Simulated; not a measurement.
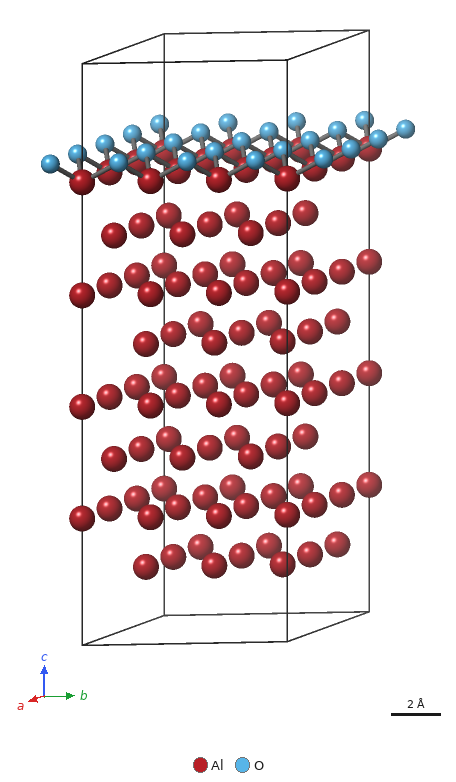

**Figure 1.** The input geometry (ball-and-stick view of the 3 × 3 repeat of the cell, with the vacuum cut short, seen slightly off an axis; bonded neighbours outside the cell are drawn too). An atom can appear more than once, as a periodic image.

Al₈O: geometry relaxation (part 1 of 2)

System: Al₈O (slab, 9 atoms in the cell).
Method: DFT PBEsol, scalar-relativistic, plane waves, PAW, no spin polarisation.

The structure derives from a Materials Project entry. The input holds or restrains some coordinates. It belongs to a series of runs on one base structure; here: O put at a hollow Al-Al-Al site.

### What the program printed
```
Engine: dft, x86_64-unknown-linux-gnu
Pseudopotentials: kind: paw
Pseudopotential: Al, paw, valence charge 3, recommended cutoff 420 eV (normal), Al.paw
Pseudopotential: O, paw, valence charge 6, recommended cutoff 420 eV (normal), O.paw
Functional definition: PBEsol
  exchange = pbesol_x
  correlation = pbesol_c
Crystal: 9 atoms, lattice volume = 246.022 Å³
Basis set: ecut = 420 eV, 4871 PW (Γ), exchange–correlation on 40×40×480 points (8 copies of the dense FFT grid, shifted against one another)
Bands: 24, of which v1, the nominal top of the filled ones, is band 15 counted from 1 (14 counted from 0)
Symmetry: 6 space group operations
Space group: P3m1 (ITA 156), of the structure as read, at distance tolerance 6.3e-5 Å
k-points: 19 of 144 (time reversal used)
Non-local potential: Al, projectors of the file, l = 0: 2, l = 1: 2, l = 2: 1
Non-local potential: O, projectors of the file, l = 0: 2, l = 1: 2, l = 2: 1
PAW form: soft (Blöchl's): semilocal exchange-correlation on the pseudo side does not see the compensation charge
PAW frozen core: Al, regenerated for the run's functional, and the local potential with it (the file was generated under x = pbe(κ = 0.804, μ = 0.2195149727645171), c = pbe(β = 0.06672455060314922))
PAW frozen core: O, regenerated for the run's functional, and the local potential with it (the file was generated under x = pbe(κ = 0.804, μ = 0.2195149727645171), c = pbe(β = 0.06672455060314922))
PAW one-centre angular grid: Al, 110 points (default); XC on 64 Gauss nodes
PAW one-centre angular grid: O, 110 points (default); XC on 64 Gauss nodes
Initial density: superposition of atomic densities (neutral atoms: chi_scale 0, normalization atom), corrected by the library's trained network
Initial wavefunctions: pseudopotential atomic-orbital guess
Functional: x = pbesol(κ = 0.804, μ = 0.12345679012345678), c = pbesol(β = 0.046)
SCF iter   1: F=—  HF=-4758.287268 eV  |F-HF|=—  |Δ(HF+E_count)|=         —  Δρ=5.48e-3  dr2=2.24e-1  ethr=1.77e-3  p=-0.106 e·Å  D=-7.82e-2 V/Å  ΔV_dip=2.76 eV  dr2_dipole=4.37e-3  V_vac-E_F(+/−)=6.91/4.15 eV  ⟨swp⟩=11.1  Hψ=3575  notcnv=0  defer=2
efield: sawtooth ramp at fractional position 0.9654 (placed from the atoms, in the widest stretch of the axis that holds none; the zero of the levels goes with the place), width 0.0400; the density the first Hamiltonian is built on has a dipole p = -0.106 e·Å; the dipole correction subtracts the counter field D = -7.82e-2 V/Å, which shifts the + side's vacuum level by +2.76 eV against the − side's; the planar-averaged density in the ramp window peaks in size at 7.5e-6 e/Å³
preconditioner: auto → LDOS  [metal: Δε(μ)=0.095 eV  Ē_g=7.310 eV  σ=0.100 eV  W_gap=0.48  n_scr=20 (ndim 8)  ℏωp=12.5 eV  f_vac=0.404  D(μ)=3.26/eV (n_scr^D=16)  β→1.0]
SCF iter   2: F=—  HF=-4758.282575 eV  |F-HF|=—  |Δ(HF+E_count)|=   4.69e-3  Δρ=5.69e-3  dr2=7.62e-2  ethr=7.48e-4  p=-0.110 e·Å  D=-8.10e-2 V/Å  ΔV_dip=2.86 eV  dr2_dipole=1.13e-2  V_vac-E_F(+/−)=7.01/4.15 eV  ⟨swp⟩=2.1  Hψ=1004  notcnv=0  defer=41
SCF iter   3: F=—  HF=-4758.267535 eV  |F-HF|=—  |Δ(HF+E_count)|=   1.50e-2  Δρ=9.59e-4  dr2=4.08e-3  ethr=2.54e-4  p=-0.107 e·Å  D=-7.84e-2 V/Å  ΔV_dip=2.77 eV  dr2_dipole=6.18e-4  V_vac-E_F(+/−)=6.93/4.16 eV  ⟨swp⟩=2.2  Hψ=758  notcnv=0  defer=41
SCF iter   4: F=—  HF=-4758.266940 eV  |F-HF|=—  |Δ(HF+E_count)|=   5.95e-4  Δρ=1.94e-4  dr2=2.26e-4  ethr=1.36e-5  p=-0.107 e·Å  D=-7.87e-2 V/Å  ΔV_dip=2.78 eV  dr2_dipole=6.03e-5  V_vac-E_F(+/−)=6.95/4.17 eV  ⟨swp⟩=3.0  Hψ=814  notcnv=0  defer=33
iter 5 did not close the SCF: its close was put off for the readings that it lacked (scf_convergence_deferred on its scf_iter line)
SCF iter   5: F=-4758.266905 eV  HF=-4758.266935 eV  |F-HF|=3.09e-5  |Δ(HF+E_count)|=   4.96e-6  Δρ=3.96e-5  dr2=2.07e-5  ethr=7.53e-7  p=-0.107 e·Å  D=-7.84e-2 V/Å  ΔV_dip=2.77 eV  dr2_dipole=1.44e-5  V_vac-E_F(+/−)=6.94/4.18 eV  ⟨swp⟩=2.3  Hψ=656  notcnv=0  defer=29
SCF iter   6: F=-4758.266936 eV  HF=-4758.266937 eV  |F-HF|=5.42e-7  |Δ(HF+E_count)|=   1.21e-6  Δρ=1.06e-5  dr2=7.93e-7  ethr=6.89e-8  p=-0.107 e·Å  D=-7.84e-2 V/Å  ΔV_dip=2.77 eV  dr2_dipole=2.17e-7  V_vac-E_F(+/−)=6.95/4.18 eV  ⟨swp⟩=21.1  Hψ=5081  notcnv=0
SCF 1 converged in 6 iterations: F = -4758.266936 eV  dr2 = 7.93e-7
  greatest PAW one-centre occupation: 0.868 electrons in one spin orbital (limit 2), on the O atom at site 8 (counted from 0), in its partial waves of l = 0
relax step   1: F+E_penalty+E_count = -4758.26693608 eV  Δ(F+E_penalty+E_count) = +0.000e0 eV  max|allowed force component| = 2.955e0 eV/Å  Δτ_max = 0.0000 Å  (6 SCF iters, dr2 threshold 2.25e-5 eV, accepted)
Initial density: handed on by an earlier stage of this run
Initial wavefunctions: those handed on with the density
iter 1 solved again at ethr=4.67e-4 eV; its pass at ethr=3.10e-3 eV (dr2=1.40e-1 eV) is discarded
SCF iter   1: F=—  HF=-4758.528989 eV  |F-HF|=—  |Δ(HF+E_count)|=         —  Δρ=5.83e-3  dr2=1.41e-1  ethr=4.67e-4  p=-0.107 e·Å  D=-7.84e-2 V/Å  ΔV_dip=2.77 eV  dr2_dipole=9.93e-3  V_vac-E_F(+/−)=6.95/4.18 eV  ⟨swp⟩=1.9  Hψ=2046  notcnv=0  defer=47
efield: sawtooth ramp at fractional position 0.9654 (handed on by an earlier solve), width 0.0400; the density the first Hamiltonian is built on has a dipole p = -0.107 e·Å; the dipole correction subtracts the counter field D = -7.84e-2 V/Å, which shifts the + side's vacuum level by +2.77 eV against the − side's; the planar-averaged density in the ramp window peaks in size at 8.8e-7 e/Å³
preconditioner: auto → LDOS  [insulator: Δε(μ)=0.106 eV  Ē_g=7.449 eV  σ=0.100 eV  W_gap=0.52  n_scr=20 (ndim 8)  ℏωp=12.5 eV  f_vac=0.407  D(μ)=3.27/eV (n_scr^D=16)  ε∞_Penn≈3.8  β→1.0]
SCF iter   2: F=—  HF=-4758.511825 eV  |F-HF|=—  |Δ(HF+E_count)|=   1.72e-2  Δρ=4.61e-3  dr2=7.49e-2  ethr=4.67e-4  p=-0.047 e·Å  D=-3.43e-2 V/Å  ΔV_dip=1.21 eV  dr2_dipole=1.05e-4  V_vac-E_F(+/−)=5.40/4.18 eV  ⟨swp⟩=3.7  Hψ=1013  notcnv=0  defer=47
SCF iter   3: F=—  HF=-4758.486154 eV  |F-HF|=—  |Δ(HF+E_count)|=   2.57e-2  Δρ=6.45e-4  dr2=1.03e-3  ethr=2.50e-4  p=-0.075 e·Å  D=-5.53e-2 V/Å  ΔV_dip=1.95 eV  dr2_dipole=2.67e-4  V_vac-E_F(+/−)=6.14/4.18 eV  ⟨swp⟩=2.6  Hψ=935  notcnv=0  defer=47
SCF iter   4: F=—  HF=-4758.485936 eV  |F-HF|=—  |Δ(HF+E_count)|=   2.19e-4  Δρ=3.21e-4  dr2=2.12e-4  ethr=3.42e-6  p=-0.074 e·Å  D=-5.43e-2 V/Å  ΔV_dip=1.92 eV  dr2_dipole=1.47e-5  V_vac-E_F(+/−)=6.10/4.19 eV  ⟨swp⟩=2.9  Hψ=808  notcnv=0  defer=47
SCF iter   5: F=-4758.485900 eV  HF=-4758.485899 eV  |F-HF|=1.54e-6  |Δ(HF+E_count)|=   3.67e-5  Δρ=4.30e-5  dr2=3.21e-6  ethr=3.33e-7  p=-0.074 e·Å  D=-5.43e-2 V/Å  ΔV_dip=1.92 eV  dr2_dipole=1.05e-7  V_vac-E_F(+/−)=6.11/4.19 eV  ⟨swp⟩=24.1  Hψ=5554  notcnv=0
SCF 2 converged in 5 iterations: F = -4758.485900 eV  dr2 = 3.21e-6
  Residual-converged pass: ⟨swp⟩=1.0  Hψ=532  notcnv=0  max |occ|·‖R‖ = 7.0e-9 eV (tolerance 1.0e-8 eV)  dr2=3.21e-6  dr2_onsite=1.13e-7  max |Δocc| = 1.4e-10
  greatest PAW one-centre occupation: 0.866 electrons in one spin orbital (limit 2), on the O atom at site 8 (counted from 0), in its partial waves of l = 0
relax step   2: F+E_penalty+E_count = -4758.48590039 eV  Δ(F+E_penalty+E_count) = -2.190e-1 eV  max|allowed force component| = 1.590e0 eV/Å  Δτ_max = 0.1273 Å  (5 SCF iters, dr2 threshold 1.00e-4 eV, accepted)
SCF iter   1: F=—  HF=-4758.602858 eV  |F-HF|=—  |Δ(HF+E_count)|=         —  Δρ=3.73e-3  dr2=5.37e-1  ethr=1.64e-3  p=-0.074 e·Å  D=-5.43e-2 V/Å  ΔV_dip=1.92 eV  dr2_dipole=4.01e-1  V_vac-E_F(+/−)=6.07/4.15 eV  ⟨swp⟩=2.5  Hψ=1195  notcnv=0  defer=46
efield: sawtooth ramp at fractional position 0.9654 (handed on by an earlier solve), width 0.0400; the density the first Hamiltonian is built on has a dipole p = -0.074 e·Å; the dipole correction subtracts the counter field D = -5.43e-2 V/Å, which shifts the + side's vacuum level by +1.92 eV against the − side's; the planar-averaged density in the ramp window peaks in size at 1.9e-6 e/Å³
preconditioner: auto → LDOS  [metal: Δε(μ)=0.058 eV  Ē_g=7.582 eV  σ=0.100 eV  W_gap=0.32  n_scr=20 (ndim 8)  ℏωp=12.5 eV  f_vac=0.406  D(μ)=3.27/eV (n_scr^D=16)  β→1.0]
SCF iter   2: F=—  HF=-4758.579707 eV  |F-HF|=—  |Δ(HF+E_count)|=   2.32e-2  Δρ=4.55e-3  dr2=5.39e-2  ethr=1.64e-3  p=-0.005 e·Å  D=-3.77e-3 V/Å  ΔV_dip=0.13 eV  dr2_dipole=3.71e-3  V_vac-E_F(+/−)=4.32/4.19 eV  ⟨swp⟩=2.7  Hψ=961  notcnv=0  defer=47
SCF iter   3: F=—  HF=-4758.561719 eV  |F-HF|=—  |Δ(HF+E_count)|=   1.80e-2  Δρ=1.64e-3  dr2=5.04e-3  ethr=1.80e-4  p=-0.036 e·Å  D=-2.65e-2 V/Å  ΔV_dip=0.94 eV  dr2_dipole=5.57e-5  V_vac-E_F(+/−)=5.12/4.18 eV  ⟨swp⟩=3.1  Hψ=853  notcnv=0  defer=47
SCF iter   4: F=—  HF=-4758.559961 eV  |F-HF|=—  |Δ(HF+E_count)|=   1.76e-3  Δρ=1.30e-4  dr2=4.90e-5  ethr=1.68e-5  p=-0.031 e·Å  D=-2.26e-2 V/Å  ΔV_dip=0.80 eV  dr2_dipole=1.32e-6  V_vac-E_F(+/−)=4.98/4.18 eV  ⟨swp⟩=2.4  Hψ=807  notcnv=0  defer=47
SCF iter   5: F=-4758.559960 eV  HF=-4758.559960 eV  |F-HF|=3.76e-7  |Δ(HF+E_count)|=   1.31e-6  Δρ=4.67e-5  dr2=6.75e-6  ethr=1.63e-7  p=-0.030 e·Å  D=-2.22e-2 V/Å  ΔV_dip=0.78 eV  dr2_dipole=5.85e-7  V_vac-E_F(+/−)=4.96/4.18 eV  ⟨swp⟩=26.3  Hψ=6005  notcnv=0
SCF 3 converged in 5 iterations: F = -4758.559960 eV  dr2 = 6.75e-6
relax step   3: F+E_penalty+E_count = -4758.55996030 eV  Δ(F+E_penalty+E_count) = -7.406e-2 eV  max|allowed force component| = 1.976e-1 eV/Å  Δτ_max = 0.0643 Å  (5 SCF iters, dr2 threshold 1.00e-4 eV, accepted)
SCF iter   1: F=—  HF=-4758.563068 eV  |F-HF|=—  |Δ(HF+E_count)|=         —  Δρ=8.76e-4  dr2=3.67e-2  ethr=2.75e-3  p=-0.030 e·Å  D=-2.22e-2 V/Å  ΔV_dip=0.78 eV  dr2_dipole=2.20e-2  V_vac-E_F(+/−)=4.97/4.19 eV  ⟨swp⟩=2.0  Hψ=869  notcnv=0  defer=47
efield: sawtooth ramp at fractional position 0.9654 (handed on by an earlier solve), width 0.0400; the density the first Hamiltonian is built on has a dipole p = -0.030 e·Å; the dipole correction subtracts the counter field D = -2.22e-2 V/Å, which shifts the + side's vacuum level by +0.78 eV against the − side's; the planar-averaged density in the ramp window peaks in size at 2.7e-6 e/Å³
preconditioner: auto → LDOS  [insulator: Δε(μ)=0.104 eV  Ē_g=7.631 eV  σ=0.100 eV  W_gap=0.52  n_scr=20 (ndim 8)  ℏωp=12.5 eV  f_vac=0.407  D(μ)=3.15/eV (n_scr^D=16)  ε∞_Penn≈3.7  β→1.0]
SCF iter   2: F=—  HF=-4758.562470 eV  |F-HF|=—  |Δ(HF+E_count)|=   5.98e-4  Δρ=4.47e-4  dr2=8.87e-4  ethr=1.22e-4  p=-0.035 e·Å  D=-2.56e-2 V/Å  ΔV_dip=0.90 eV  dr2_dipole=6.60e-5  V_vac-E_F(+/−)=5.08/4.18 eV  ⟨swp⟩=1.2  Hψ=621  notcnv=0  defer=47
SCF iter   3: F=—  HF=-4758.562218 eV  |F-HF|=—  |Δ(HF+E_count)|=   2.52e-4  Δρ=1.94e-4  dr2=8.35e-5  ethr=2.96e-6  p=-0.034 e·Å  D=-2.51e-2 V/Å  ΔV_dip=0.89 eV  dr2_dipole=6.08e-7  V_vac-E_F(+/−)=5.07/4.18 eV  ⟨swp⟩=3.1  Hψ=828  notcnv=0  defer=47
SCF iter   4: F=—  HF=-4758.562197 eV  |F-HF|=—  |Δ(HF+E_count)|=   2.00e-5  Δρ=2.49e-5  dr2=3.21e-6  ethr=2.78e-7  p=-0.034 e·Å  D=-2.52e-2 V/Å  ΔV_dip=0.89 eV  dr2_dipole=4.52e-7  V_vac-E_F(+/−)=5.07/4.18 eV  ⟨swp⟩=2.0  Hψ=600  notcnv=0  defer=47
iter 5 did not close the SCF: its close was put off until two iterations running show no level that it waits for move by more than its bar (scf_convergence_deferred on its scf_iter line)
SCF iter   5: F=-4758.562197 eV  HF=-4758.562198 eV  |F-HF|=5.98e-7  |Δ(HF+E_count)|=   2.79e-7  Δρ=9.18e-6  dr2=5.86e-7  ethr=8.14e-9  p=-0.034 e·Å  D=-2.51e-2 V/Å  ΔV_dip=0.89 eV  dr2_dipole=3.69e-7  V_vac-E_F(+/−)=5.07/4.18 eV  ⟨swp⟩=21.2  Hψ=4817  notcnv=0
iter 6 did not close the SCF: its close was put off until two iterations running show no level that it waits for move by more than its bar (scf_convergence_deferred on its scf_iter line)
SCF iter   6: F=-4758.562198 eV  HF=-4758.562198 eV  |F-HF|=4.56e-8  |Δ(HF+E_count)|=   1.50e-7  Δρ=2.76e-6  dr2=2.45e-8  ethr=1.95e-9  p=-0.034 e·Å  D=-2.52e-2 V/Å  ΔV_dip=0.89 eV  dr2_dipole=7.63e-9  V_vac-E_F(+/−)=5.07/4.18 eV  ⟨swp⟩=11.2  Hψ=3665  notcnv=0
SCF iter   7: F=-4758.562198 eV  HF=-4758.562198 eV  |F-HF|=8.07e-9  |Δ(HF+E_count)|=   5.79e-8  Δρ=6.53e-7  dr2=3.40e-9  ethr=8.18e-11  p=-0.034 e·Å  D=-2.52e-2 V/Å  ΔV_dip=0.89 eV  dr2_dipole=9.44e-10  V_vac-E_F(+/−)=5.07/4.18 eV  ⟨swp⟩=9.4  Hψ=3174  notcnv=0
SCF 4 converged in 7 iterations: F = -4758.562198 eV  dr2 = 3.40e-9
relax step   4: F+E_penalty+E_count = -4758.56219798 eV  Δ(F+E_penalty+E_count) = -2.238e-3 eV  max|allowed force component| = 1.260e-2 eV/Å  Δτ_max = 0.0236 Å  (7 SCF iters, dr2 threshold 2.44e-6 eV, accepted)
iter 1 solved again at ethr=1.41e-10 eV; its pass at ethr=3.10e-3 eV (dr2=4.24e-8 eV) is discarded
SCF iter   1: F=—  HF=-4758.562196 eV  |F-HF|=—  |Δ(HF+E_count)|=         —  Δρ=1.43e-6  dr2=4.34e-8  ethr=1.41e-10  p=-0.034 e·Å  D=-2.52e-2 V/Å  ΔV_dip=0.89 eV  dr2_dipole=2.40e-8  V_vac-E_F(+/−)=5.07/4.18 eV  ⟨swp⟩=1.0  Hψ=1368  notcnv=0
efield: sawtooth ramp at fractional position 0.9654 (handed on by an earlier solve), width 0.0400; the density the first Hamiltonian is built on has a dipole p = -0.034 e·Å; the dipole correction subtracts the counter field D = -2.52e-2 V/Å, which shifts the + side's vacuum level by +0.89 eV against the − side's; the planar-averaged density in the ramp window peaks in size at 2.3e-6 e/Å³
preconditioner: auto → LDOS  [insulator: Δε(μ)=0.107 eV  Ē_g=7.624 eV  σ=0.100 eV  W_gap=0.54  n_scr=20 (ndim 8)  ℏωp=12.5 eV  f_vac=0.407  D(μ)=3.18/eV (n_scr^D=16)  ε∞_Penn≈3.7  β→1.0]
SCF iter   2: F=-4758.562198 eV  HF=-4758.562198 eV  |F-HF|=6.04e-8  |Δ(HF+E_count)|=   1.54e-6  Δρ=1.51e-6  dr2=4.67e-8  ethr=1.41e-10  p=-0.034 e·Å  D=-2.52e-2 V/Å  ΔV_dip=0.89 eV  dr2_dipole=1.94e-8  V_vac-E_F(+/−)=5.07/4.18 eV  ⟨swp⟩=12.4  Hψ=3594  notcnv=0
SCF 5 converged in 2 iterations: F = -4758.562198 eV  dr2 = 4.67e-8
relax step   5: F+E_penalty+E_count = -4758.56219792 eV  Δ(F+E_penalty+E_count) = +5.715e-8 eV  max|allowed force component| = 1.265e-2 eV/Å  Δτ_max = 0.0000 Å  (2 SCF iters, accepted)
```

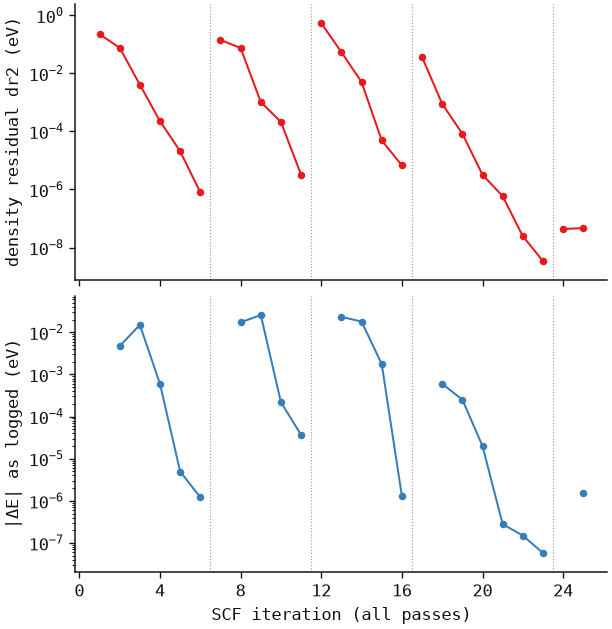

**Figure 2.** Convergence of the self-consistent field: density residual dr2 and size of the energy change against the SCF iteration. The dotted lines part the SCF passes of the relaxation: geometry steps, rejected trials and re-solves on a re-selected basis. The 5 passes take 2 to 7 iterations each, 25 in all.

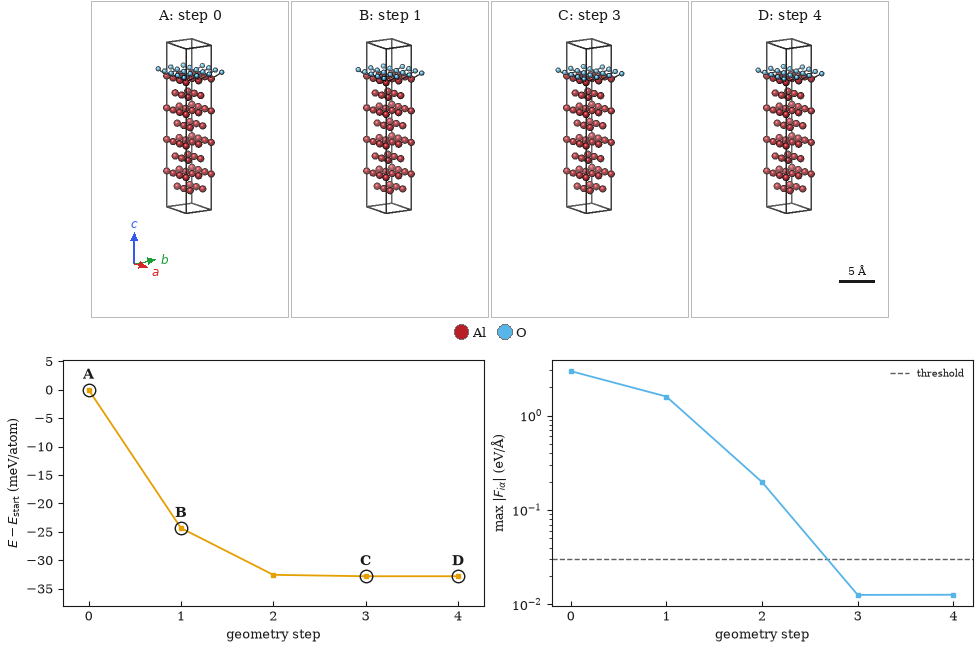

**Figure 3.** Frames of the restrained relaxation (ball-and-stick view of the 3 × 2 repeat of the cell, with the vacuum cut short, with bonded neighbours outside it, seen slightly off an axis) above the curves, on which the letters mark them (the first geometry is step 0 here and step 1 in the log).

Cost: the PBEsol relaxation behind this (9 atoms in its input) took 39 s on 2 threads of Intel Xeon at 2.7 GHz, with a peak memory of 0.5 GiB. The command was `dft run input.yaml --threads 2 --pin off --max-ram 5120MiB --backend cpu --events-out ev --progress --plain --runs-dir out`. The host was shared, and the program was a development build.
